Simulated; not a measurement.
# Zr15SnO32: single-point calculation (part 2 of 2)

Zr15SnO32 (defect cell, 48 atoms in the cell); DFT PBE, scalar-relativistic, plane waves, PAW, spin-polarised; cutoff 420 eV, 2×2×2 k-mesh, Gaussian smearing of 0.05 eV, collinear spins. The structure derives from an entry of the Crystallography Open Database.

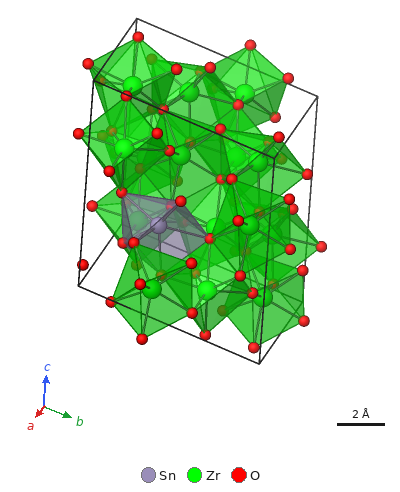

Figure 1. The input geometry (polyhedral view of the cell of the calculation, seen slightly off an axis; polyhedra are completed across the faces of the cell). An atom can appear more than once, as a periodic image.

The program's output, continued:
```
  k-point 0 ↑: bands = ["-36.3683", "-36.3436", "-36.3419", "-36.3365", "-36.3254", "-36.3202", "-36.3178", "-36.3163", "-36.3139", "-36.3088", "-36.3027", "-36.2957", "-36.2913", "-36.2845", "-36.2707", "-14.9668", "-14.9514", "-14.9379", "-14.8565", "-14.8501", "-14.8242", "-14.8117", "-14.7625", "-14.7574", "-14.7494", "-14.7343", "-14.7254", "-14.6965", "-14.6670", "-14.6408", "-14.6065", "-14.5806", "-14.5672", "-14.5536", "-14.5476", "-14.5427", "-14.5334", "-14.5241", "-14.4715", "-14.4641",
      "-14.4469", "-14.4357", "-14.4337", "-14.4092", "-14.3983", "-14.3795", "-14.3679", "-14.3539", "-14.3416", "-14.3271", "-14.3079", "-14.3000", "-14.2977", "-14.2949", "-14.2872", "-14.2813", "-14.2756", "-14.2608", "-14.2409", "-14.2326", "-9.1668", "-9.0968", "-8.9238", "-8.8081", "-8.7754", "-6.6639", "-5.8429", "-5.6762", "-5.6206", "-5.5172", "-5.5014", "-5.4306", "-5.4200", "-5.3932", "-5.3505", "-5.2752", "-5.2460", "-5.2201", "-5.2036", "-5.1724",
      "-5.1230", "-4.9437", "-4.8411", "-4.8249", "-4.7808", "-4.7313", "-4.6940", "-4.6515", "-4.6212", "-4.5768", "-4.5672", "-4.5562", "-4.5214", "-4.4834", "-4.4317", "-4.3687", "-4.3060", "4.6324", "6.1102", "6.2205", "6.2719", "6.3742", "6.4251", "6.6071", "6.6588", "6.6827", "6.7376", "6.8918", "6.9184", "6.9452", "6.9991", "7.0173", "7.0715", "7.1224", "7.1612", "7.1923", "7.2653", "7.3312", "7.4661", "7.5239",
      "7.5853", "7.5866", "7.6377", "7.6573", "7.7670", "7.8723", "7.9033", "7.9748", "8.0293", "8.0929", "8.1800", "8.1942", "8.2102", "8.2356", "8.2462", "8.3007", "8.3567", "8.3907", "8.5084", "8.5603", "8.5958", "8.6263", "8.6536", "8.7055", "8.7770", "8.7978", "8.9014", "8.9596", "9.0244", "9.0523", "9.0642", "9.1010", "9.1499", "9.1661", "9.2152", "9.2333", "9.3100", "9.4317", "9.5486", "9.5637",
      "9.6360", "9.6478", "9.7001", "9.7308", "9.7552", "9.7586", "9.7967", "9.8144", "9.8335", "9.8802", "9.8966", "9.9419", "10.0736", "10.1607", "10.2229", "10.2540", "10.2712", "10.3113", "10.3315", "10.4469", "10.4818", "10.4980", "10.5140", "10.5455", "10.5942", "10.6364", "10.7311", "10.7932", "10.8286", "10.8980", "10.9367", "11.0855", "11.1975", "14.9212", "15.2288", "15.3037", "15.4389", "15.5192", "15.5691", "15.6091",
      "15.6853", "15.7105", "15.7556", "15.7785", "15.8092", "15.8185", "15.8843", "15.9836", "16.0813", "16.1908", "16.2342"]
  k-point 1 ↑: bands = ["-36.3601", "-36.3538", "-36.3414", "-36.3348", "-36.3258", "-36.3236", "-36.3216", "-36.3143", "-36.3107", "-36.3079", "-36.3019", "-36.2954", "-36.2937", "-36.2827", "-36.2700", "-14.8994", "-14.8951", "-14.8885", "-14.8783", "-14.8694", "-14.8612", "-14.8454", "-14.8203", "-14.8067", "-14.7816", "-14.7773", "-14.7571", "-14.7120", "-14.6967", "-14.6065", "-14.5968", "-14.5604", "-14.5533", "-14.5499", "-14.5372", "-14.5218", "-14.5012", "-14.4725", "-14.4545", "-14.4360",
      "-14.4155", "-14.4121", "-14.4040", "-14.3833", "-14.3783", "-14.3640", "-14.3617", "-14.3517", "-14.3494", "-14.3378", "-14.3305", "-14.3239", "-14.3167", "-14.3088", "-14.3003", "-14.2908", "-14.2858", "-14.2809", "-14.2689", "-14.2546", "-9.1676", "-9.0974", "-8.9240", "-8.8082", "-8.7754", "-6.3292", "-6.1222", "-5.7703", "-5.6923", "-5.6166", "-5.5546", "-5.4812", "-5.4033", "-5.3935", "-5.3515", "-5.3222", "-5.2690", "-5.2160", "-5.1592", "-5.1330",
      "-5.1093", "-4.9698", "-4.7909", "-4.7383", "-4.7064", "-4.6941", "-4.6906", "-4.6414", "-4.6085", "-4.5942", "-4.5239", "-4.5195", "-4.5118", "-4.4727", "-4.4425", "-4.3797", "-4.3307", "4.6567", "6.2318", "6.2717", "6.3621", "6.4263", "6.5366", "6.5671", "6.6439", "6.7191", "6.7285", "6.7611", "6.8127", "6.8779", "6.9454", "7.0034", "7.0731", "7.1456", "7.1782", "7.2178", "7.2686", "7.3611", "7.3821", "7.4431",
      "7.4851", "7.5928", "7.6761", "7.6920", "7.7220", "7.7812", "7.8139", "7.9168", "7.9794", "8.0454", "8.0486", "8.0781", "8.0958", "8.1308", "8.2014", "8.2913", "8.3957", "8.4575", "8.4782", "8.5742", "8.5988", "8.6609", "8.7141", "8.7457", "8.8119", "8.8617", "8.9684", "8.9889", "9.0038", "9.0512", "9.0994", "9.1261", "9.2258", "9.2803", "9.2871", "9.3391", "9.3532", "9.3910", "9.4742", "9.5125",
      "9.5335", "9.5868", "9.6050", "9.6508", "9.6697", "9.7428", "9.7710", "9.8830", "9.9054", "9.9292", "9.9853", "9.9885", "10.0621", "10.1735", "10.2129", "10.3962", "10.4355", "10.4498", "10.4864", "10.5222", "10.5601", "10.5762", "10.6175", "10.6208", "10.6866", "10.7045", "10.7268", "10.7539", "10.7682", "10.8012", "10.8300", "10.9554", "10.9769", "14.8385", "15.2776", "15.2832", "15.3248", "15.4034", "15.5327", "15.5640",
      "15.7406", "15.7667", "15.8024", "15.8273", "15.8443", "15.8562", "15.9000", "16.0190", "16.0492", "16.2032", "16.2725"]
  k-point 2 ↑: bands = ["-36.3607", "-36.3510", "-36.3421", "-36.3364", "-36.3297", "-36.3224", "-36.3194", "-36.3150", "-36.3115", "-36.3056", "-36.3028", "-36.2944", "-36.2930", "-36.2831", "-36.2707", "-14.9064", "-14.8890", "-14.8788", "-14.8735", "-14.8694", "-14.8528", "-14.8397", "-14.8325", "-14.8130", "-14.7926", "-14.7773", "-14.7582", "-14.7244", "-14.6837", "-14.6434", "-14.6267", "-14.5356", "-14.5317", "-14.5216", "-14.5124", "-14.5061", "-14.4918", "-14.4868", "-14.4602", "-14.4502",
      "-14.4315", "-14.4114", "-14.3902", "-14.3886", "-14.3803", "-14.3641", "-14.3603", "-14.3536", "-14.3448", "-14.3397", "-14.3313", "-14.3277", "-14.3153", "-14.3084", "-14.3054", "-14.3002", "-14.2970", "-14.2824", "-14.2633", "-14.2442", "-9.1672", "-9.0973", "-8.9241", "-8.8082", "-8.7754", "-6.3159", "-6.1081", "-5.8735", "-5.7696", "-5.5466", "-5.4780", "-5.4224", "-5.4148", "-5.3527", "-5.3336", "-5.2846", "-5.2678", "-5.2464", "-5.2015", "-5.1933",
      "-5.0734", "-5.0307", "-4.8139", "-4.7247", "-4.7011", "-4.6842", "-4.6511", "-4.6368", "-4.6163", "-4.5925", "-4.5443", "-4.5315", "-4.5095", "-4.4674", "-4.4307", "-4.3711", "-4.3518", "4.6622", "6.2269", "6.4081", "6.4773", "6.5123", "6.5749", "6.6447", "6.6611", "6.6976", "6.7368", "6.7717", "6.8219", "6.8503", "6.9064", "6.9485", "7.0104", "7.0653", "7.0931", "7.1362", "7.1896", "7.2464", "7.3276", "7.4270",
      "7.4953", "7.5633", "7.5867", "7.6790", "7.6932", "7.7184", "7.8443", "7.8758", "7.9018", "7.9680", "8.0127", "8.0443", "8.0529", "8.1690", "8.2529", "8.2872", "8.3741", "8.4028", "8.5484", "8.5840", "8.6964", "8.7244", "8.7689", "8.7850", "8.8421", "8.9539", "8.9559", "9.0141", "9.0464", "9.0811", "9.1040", "9.2070", "9.2697", "9.3182", "9.3546", "9.4125", "9.4728", "9.4843", "9.5330", "9.5611",
      "9.6156", "9.7248", "9.7498", "9.7891", "9.7968", "9.8102", "9.8206", "9.8350", "9.8518", "9.8747", "9.9427", "10.0189", "10.0205", "10.0783", "10.1455", "10.2020", "10.2259", "10.2860", "10.2987", "10.4452", "10.4726", "10.5238", "10.5540", "10.6170", "10.6561", "10.7145", "10.7220", "10.8045", "10.8221", "10.8621", "10.8841", "10.9142", "10.9383", "14.7831", "15.2001", "15.3104", "15.4387", "15.4580", "15.4878", "15.5650",
      "15.6475", "15.6893", "15.8099", "15.9071", "15.9346", "15.9643", "16.0017", "16.0688", "16.1233", "16.1623", "16.1818"]
  k-point 7 ↓: bands = ["-36.3578", "-36.3475", "-36.3427", "-36.3407", "-36.3296", "-36.3227", "-36.3218", "-36.3152", "-36.3138", "-36.3065", "-36.3014", "-36.2956", "-36.2915", "-36.2816", "-36.2694", "-14.9550", "-14.9327", "-14.9288", "-14.9167", "-14.8133", "-14.7964", "-14.7814", "-14.7788", "-14.7724", "-14.7681", "-14.7569", "-14.7316", "-14.7082", "-14.6857", "-14.6601", "-14.6280", "-14.6047", "-14.5991", "-14.5929", "-14.5548", "-14.5358", "-14.5299", "-14.4723", "-14.4331", "-14.4246",
      "-14.4103", "-14.4026", "-14.3885", "-14.3560", "-14.3530", "-14.3490", "-14.3427", "-14.3391", "-14.3342", "-14.3327", "-14.3256", "-14.3174", "-14.3159", "-14.3114", "-14.3046", "-14.3000", "-14.2991", "-14.2915", "-14.2835", "-14.2799", "-9.1681", "-9.0977", "-8.9245", "-8.8082", "-8.7755", "-6.1688", "-5.8457", "-5.8020", "-5.7363", "-5.6714", "-5.6479", "-5.6220", "-5.5904", "-5.5759", "-5.3383", "-5.3014", "-5.2831", "-5.2436", "-5.1590", "-5.1325",
      "-5.0765", "-4.9920", "-4.8716", "-4.7138", "-4.6870", "-4.6582", "-4.6341", "-4.6192", "-4.5838", "-4.5469", "-4.5288", "-4.4632", "-4.4539", "-4.4291", "-4.4065", "-4.3977", "-4.3392", "4.6130", "6.2547", "6.3439", "6.3955", "6.4279", "6.4792", "6.5652", "6.6491", "6.7963", "6.9019", "6.9280", "6.9810", "7.0121", "7.1379", "7.1509", "7.1674", "7.1820", "7.2397", "7.2741", "7.2841", "7.3258", "7.3565", "7.3729",
      "7.3825", "7.4311", "7.4395", "7.4797", "7.5548", "7.5775", "7.5975", "7.7127", "7.8094", "7.8278", "7.9412", "7.9937", "8.0795", "8.1263", "8.3202", "8.3440", "8.3993", "8.4490", "8.5228", "8.5697", "8.6175", "8.6376", "8.7376", "8.8014", "8.8207", "8.8312", "8.8620", "8.9468", "9.0496", "9.0771", "9.1170", "9.1381", "9.1652", "9.1943", "9.2583", "9.2815", "9.3388", "9.3661", "9.4942", "9.5449",
      "9.5690", "9.5948", "9.6424", "9.6741", "9.7331", "9.7487", "9.7746", "9.7908", "9.8637", "9.9040", "10.0769", "10.1664", "10.2820", "10.3294", "10.3459", "10.3646", "10.3718", "10.4126", "10.4404", "10.4624", "10.4737", "10.4986", "10.5697", "10.5845", "10.7772", "10.7852", "10.8093", "10.8312", "10.8548", "10.9328", "10.9599", "11.0286", "11.0976", "14.7559", "15.1793", "15.2809", "15.3297", "15.3680", "15.4210", "15.4885",
      "15.5369", "15.6778", "15.7349", "15.8214", "15.8365", "15.9071", "16.0958", "16.1670", "16.2018", "16.2291", "16.3077"]
--- Löwdin populations: 48 sites ---
  site symbol       q [e]    m [muB]
     0     Sn     12.3463     0.0000
     1     Zr     10.5594     0.0000
     2     Zr     10.5617     0.0000
     3     Zr     10.5597     0.0000
     4     Zr     10.5512     0.0000
     5     Zr     10.5479     0.0000
     6     Zr     10.5586     0.0000
     7     Zr     10.5502     0.0000
     8     Zr     10.5561     0.0000
     9     Zr     10.5538     0.0000
    10     Zr     10.5533     0.0000
    11     Zr     10.5554     0.0000
    12     Zr     10.5480     0.0000
    13     Zr     10.5487     0.0000
    14     Zr     10.5567     0.0000
    15     Zr     10.5572    -0.0000
    16      O      6.7107    -0.0000
    17      O      6.6680     0.0000
    18      O      6.6689     0.0000
    19      O      6.6665    -0.0000
    20      O      6.6715     0.0000
    21      O      6.6687     0.0000
    22      O      6.6666     0.0000
    23      O      6.6691     0.0000
    24      O      6.6696    -0.0000
    25      O      6.6698     0.0000
    26      O      6.6689    -0.0000
    27      O      6.7334    -0.0000
    28      O      6.7156    -0.0000
    29      O      6.6654    -0.0000
    30      O      6.6705    -0.0000
    31      O      6.6725    -0.0000
    32      O      6.7175    -0.0000
    33      O      6.6719    -0.0000
    34      O      6.6700    -0.0000
    35      O      6.6668    -0.0000
    36      O      6.7122    -0.0000
    37      O      6.6690    -0.0000
    38      O      6.6721    -0.0000
    39      O      6.6699    -0.0000
    40      O      6.6711    -0.0000
    41      O      6.6785     0.0000
    42      O      6.6704    -0.0000
    43      O      6.6685    -0.0000
    44      O      6.6990     0.0000
    45      O      6.6684    -0.0000
    46      O      6.6712    -0.0000
    47      O      6.6694    -0.0000
  spilling = 0.004234 (of n_electrons = 386.000000)
--- Band densities, each state counted as filled ---
  window                                       electrons  max residual (eV)  cut levels
  e_range: [-2.38, -1.77]            9.125000 + 9.125000             2.1e-6           0
  e_range: [1.77, 2.38]              3.375000 + 3.375000             8.5e-7           0
  e_range: [1.75, 1.98]              1.000000 + 1.000000             7.3e-7           0
```

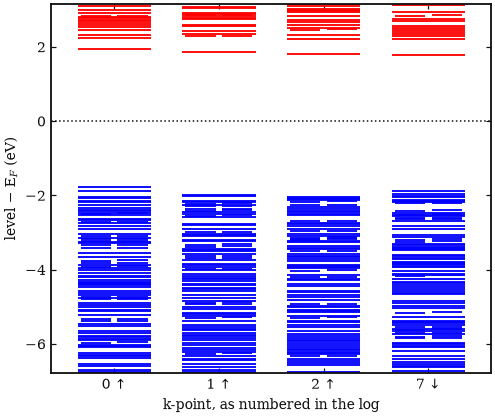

Figure 2. Kohn–Sham levels near the Fermi level (dotted) at the few k-points that the log prints; levels within 0.02 eV of each other stand side by side. Among these points the highest filled and lowest empty levels are 3.56 eV apart, which is the gap on the mesh.

Summary:

| quantity | value |
| --- | --- |
| outcome | converged |
| electrons treated | 386 |
| free energy | −87017.6265 eV |
| Fermi energy | 12.977 eV |
| gap on the k-point mesh | 3.56 eV |
| net moment of the cell | 0.00 μB |
| integrated absolute moment | 0.00 μB |
| largest force (length of the vector) | 0.036 eV/Å |
| hardware | 4 threads of Intel Xeon (Sapphire Rapids), 64 GiB of memory available, shared host |
| wall time | 3 min (CPU time 12 min) |
| peak memory | 3.9 GiB |
